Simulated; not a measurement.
# Geometry relaxation, with input and output: MoSi$_{2}$ (part 2 of 2)

The same run, continued: MoSi$_{2}$ (I4/mmm, 3 atoms in the cell); DFT PBE, scalar-relativistic, plane waves, PAW, no spin polarisation; cutoff 420 eV, 18×18×18 k-mesh, Gaussian smearing of 0.1 eV. The structure derives from a Materials Project entry.

Geometry of the input (Å; fractional positions):
```
-1.6021  1.6021  3.9081
1.6021  -1.6021  3.9081
1.6021  1.6021  -3.9081
Si 0.6646  0.6646  0.0000
Si 0.3354  0.3354  0.0000
Mo 0.0000  0.0000  0.0000
```

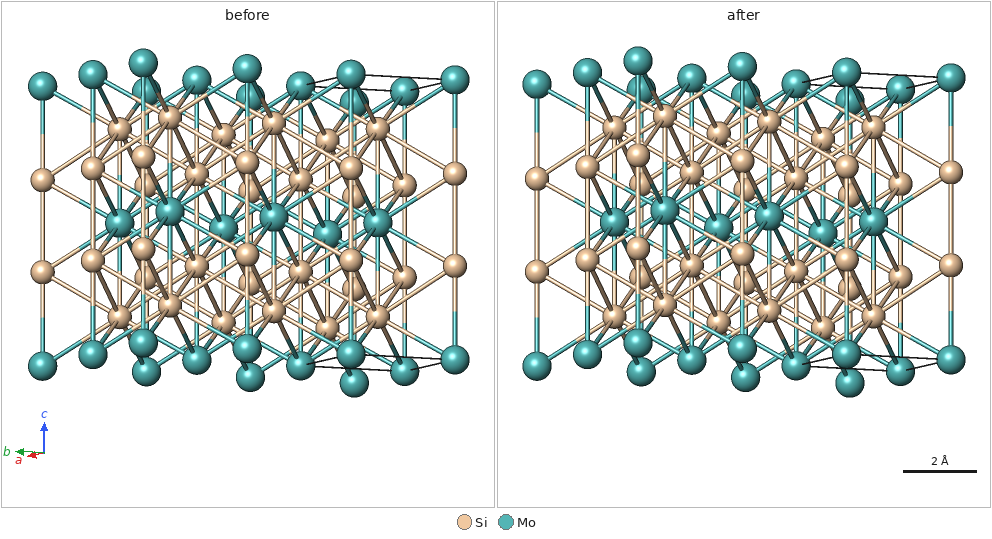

Fig. 1: Before (left) and after (right) the relaxation, at one scale (ball-and-stick view of the cell 2 times as large as that of the calculation, set on its symmetry axes, repeated 2 × 3 × 1, seen at an oblique angle). The atoms keep their places relative to the cell (all moves are under 0.005 Å). The volume changes by +1.5 %, with a = b 3.204 → 3.217 Å (+0.4 %), c 7.816 → 7.873 Å (+0.7 %). Among the contacts that change: Si1–Si2 2.573 → 2.597 Å, Si1–Mo3 2.622 → 2.638 Å. The space group stays I4/mmm (No. 139). After 3 geometry steps the energy has fallen by 2.3 meV per atom. Largest force component: 0.09 eV/Å at the start, 0.0028 eV/Å at the end. Pressure: 3.36 GPa at the start and 0.01 GPa at the end. A last SCF at the same geometry on a re-selected plane-wave basis shifts the energy by −0.1 meV per atom. (Atoms are counted from 1 in the order of the input.)

```
basis re-selected at this cell: Δ(F+E_penalty+E_count) = -1.536e-4 eV, ΔP = +0.003 GPa vs the last step (what re-selecting the basis moved, of the pressure what is left beyond the Pulay correction that the steps carried, after the strain that the cell walked since its last selection, with what the two solves' SCF thresholds leave and, on support functions, any second-order correction that the steps lacked; it is no measure of the basis error at this ecutwfc). This SCF's stress stands 9.70e-3 GPa from its target on what of the cell is left free (relax.cell.stress_tol is 5.00e-2 GPa) and its largest allowed force component is 2.79e-3 eV/Å (relax.f_tol is 5.00e-3 eV/Å): within both
SCF converged after 4 iterations
Free energy (F): -6229.126042 eV
Harris-Foulkes:  -6229.126042 eV  (|F-HF|=1.82e-12)
Internal energy: -6229.124883 eV  (E = F + TS)
E sigma→0 (E₀):  -6229.125462 eV
Entropy (-TS):   -0.001159 eV (-0.386 meV/atom)
Fermi energy:    15.741914 eV
--- Per-component energies (eV) ---
  E_band       = -51.142914
  E_kinetic    = 530.210508
  E_local      = -1157.983169  (includes V_loc(G=0)·N_el)
  E_nonlocal   = 192.518130
  E_hartree    = 430.639858
  E_xc         = -298.079035
  E_vxc        = -328.299671  (∫ρ·V_xc dr)
  E_paw        = -4226.711080  (= ΣΔE_a)
  E_vpaw       = -148.868557  (= ΣTr[D̂ρ^β])
  E_aug_tail   = 0.000040  (compensation charges beyond the density's cutoff)
  E_ewald      = -1699.720136
  E_smearing   = -0.001159  (= −TS)
  E_closure    = 0.000000  (closes the sum)
  Σ components = -6229.126042   (vs F -6229.126042, Δ=0.00e0)
--- Forces (eV/Å), atoms counted from 1 ---
  atom   1  Si     0.00000000    -0.00000000    -0.00279149
  atom   2  Si    -0.00000000    -0.00000000     0.00279149
  atom   3  Mo    -0.00000000     0.00000000     0.00000000
  max |Σ_I F_I| component: 4.86e-17 eV/Å
--- Stress (GPa, compression-positive) ---
        0.003579       0.000000      -0.000000
        0.000000       0.003579       0.000000
        0.000000      -0.000000       0.009695
  P = ⅓ Tr σ = 0.0056 GPa (0.056 kbar)
--- Band table (eV; the first three rows and the last of 480) ---
  k-point 0: bands = ["-44.9917", "-19.1322", "-19.0622", "-19.0622", "2.4219", "9.4380", "12.3210", "12.7539", "13.1591", "13.1591", "16.0995", "18.8172", "18.9879", "19.2156", "19.2156"]
  k-point 1: bands = ["-44.9907", "-19.1308", "-19.0695", "-19.0684", "2.5166", "9.5225", "11.9531", "12.7786", "12.9166", "13.5631", "15.7355", "18.4938", "19.0750", "19.1587", "19.2616"]
  k-point 2: bands = ["-44.9877", "-19.1266", "-19.0900", "-19.0862", "2.7965", "9.7584", "11.4300", "12.3285", "12.8562", "14.1289", "14.8656", "18.0299", "19.0026", "19.3701", "19.3991"]
  k-point 479: bands = ["-44.9912", "-19.1548", "-19.0638", "-19.0638", "4.2943", "5.7125", "12.2879", "13.5926", "15.1749", "15.1749", "15.2600", "15.2600", "16.2302", "20.4363", "20.7321"]
--- Relaxed structure (4 steps of the walk, 4 accepted, 1 SCFs on fresh bases) ---
  F+E_penalty+E_count = -6229.12604201 eV   max|allowed force component| = 2.791e-3 eV/Å   (the final SCF, on the basis selected at the relaxed cell)
  cell:  # Å, volume = 40.7351 Å³
    - [-1.6084341557338333, 1.6084341557338333, 3.9364239981455693]
    - [1.6084341557338333, -1.6084341557338333, 3.9364239981455693]
    - [1.6084341557338333, 1.6084341557338333, -3.9364239981455693]
  atoms:
    - { symbol: Si, position: [0.664922062087249, 0.664922062087249, 1.1444126323203308e-33] }
    - { symbol: Si, position: [0.33507793791275126, 0.33507793791275126, 1.2204853585639145e-33] }
    - { symbol: Mo, position: [-3.756792180696282e-20, -3.756792180696531e-20, -2.407612798714902e-33] }
```

Trajectory as extended XYZ (Å, eV, eV/Å), 5 frames, from step=1 to step=5
```
3
Lattice="-1.6021 1.6021 3.9081 1.6021 -1.6021 3.9081 1.6021 1.6021 -3.9081" Properties=species:S:1:pos:R:3:forces:R:3 step=1 energy=-6229.11901 pressure_GPa=3.36
Si    0.0000    0.0000    5.1944    0.0000   0.0000   0.0905
Si    0.0000    0.0000    2.6218    0.0000   0.0000  -0.0905
Mo    0.0000    0.0000    0.0000    0.0000   0.0000   0.0000
3
Lattice="-1.6104 1.6104 3.9403 1.6104 -1.6104 3.9403 1.6104 1.6104 -3.9403" Properties=species:S:1:pos:R:3:forces:R:3 step=2 energy=-6229.12555 pressure_GPa=-0.70
Si    0.0000    0.0000    5.2399    0.0000   0.0000  -0.0078
Si    0.0000    0.0000    2.6408    0.0000   0.0000   0.0078
Mo    0.0000    0.0000    0.0000    0.0000   0.0000   0.0000
3
Lattice="-1.6083 1.6083 3.9372 1.6083 -1.6083 3.9372 1.6083 1.6083 -3.9372" Properties=species:S:1:pos:R:3:forces:R:3 step=3 energy=-6229.12589 pressure_GPa=-0.01
Si    0.0000    0.0000    5.2356    0.0000   0.0000   0.0007
Si    0.0000    0.0000    2.6387    0.0000   0.0000  -0.0007
Mo    0.0000    0.0000    0.0000    0.0000   0.0000   0.0000
3
Lattice="-1.6084 1.6084 3.9364 1.6084 -1.6084 3.9364 1.6084 1.6084 -3.9364" Properties=species:S:1:pos:R:3:forces:R:3 step=4 energy=-6229.12589 pressure_GPa=0.00
Si    0.0000    0.0000    5.2348    0.0000   0.0000  -0.0028
Si    0.0000    0.0000    2.6380    0.0000   0.0000   0.0028
Mo    0.0000    0.0000    0.0000    0.0000   0.0000   0.0000
3
Lattice="-1.6084 1.6084 3.9364 1.6084 -1.6084 3.9364 1.6084 1.6084 -3.9364" Properties=species:S:1:pos:R:3:forces:R:3 step=5 energy=-6229.12604 pressure_GPa=0.01
Si    0.0000    0.0000    5.2348    0.0000   0.0000  -0.0028
Si    0.0000    0.0000    2.6380    0.0000   0.0000   0.0028
Mo    0.0000    0.0000    0.0000    0.0000   0.0000   0.0000
```

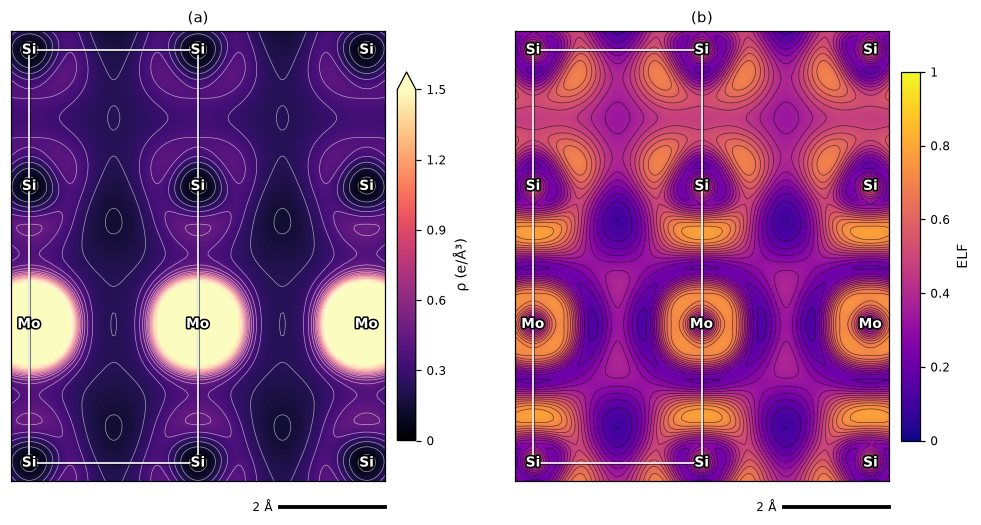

Fig. 2: (a) valence charge density (pseudo); (b) ELF on the (010) plane of the conventional cell. The section cuts through Si and Mo sites. Si–Mo (2.64 Å): the density is about 0.39 e/Å³ at the midpoint; the ELF is about 0.40 at the midpoint. Away from the nuclei the density in this plane falls to 0.14 e/Å³ at its lowest. The strong features right at Mo lie inside the PAW spheres (semicore, d or f shells) and say nothing about bonding. In a PAW calculation such maps are meaningful between the atoms, not at the nuclei.

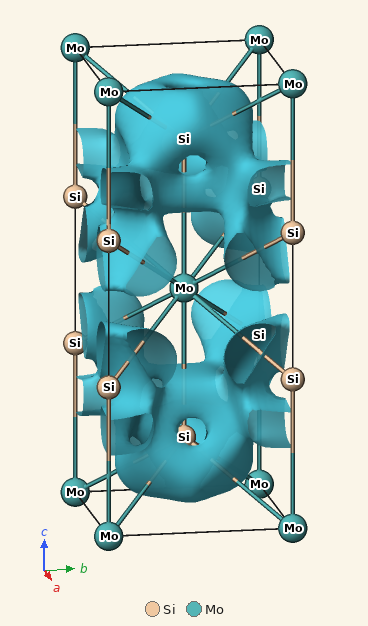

Fig. 3: Isosurface of the ELF at 0.55 (cyan), seen slightly off an axis. Core shells and regions of very low density are left out. Sticks mark near contacts. The outline is the cell set on symmetry axes. The ELF exceeds this value in sheets that run through the cell in two directions, counted in one cell of 6 atoms.  Values along some short contacts: Si–Mo (2.62 Å): the ELF is about 0.40 at the midpoint.

Summary

| quantity | value |
| --- | --- |
| outcome | converged |
| space group (tolerance 0.01 Å) | I4/mmm (139) |
| electrons treated | 22 |
| free energy | −6229.1260 eV |
| Fermi energy | 15.742 eV |
| gap on the k-point mesh | none (metallic) |
| pressure | 0.01 GPa |
| final volume | 40.74 Å³ |
| largest force (length of the vector) at the end | 0.003 eV/Å |
| final cell | a = 4.546 Å, b = 4.546 Å, c = 4.546 Å, α = 138.56°, β = 138.56°, γ = 60.04° |
| wall time | 23 s (CPU time 78 s) |
| peak memory | 0.59 GiB |

Hardware used: 4 threads of Arm Neoverse V2. The host was shared, and the program was a development build.
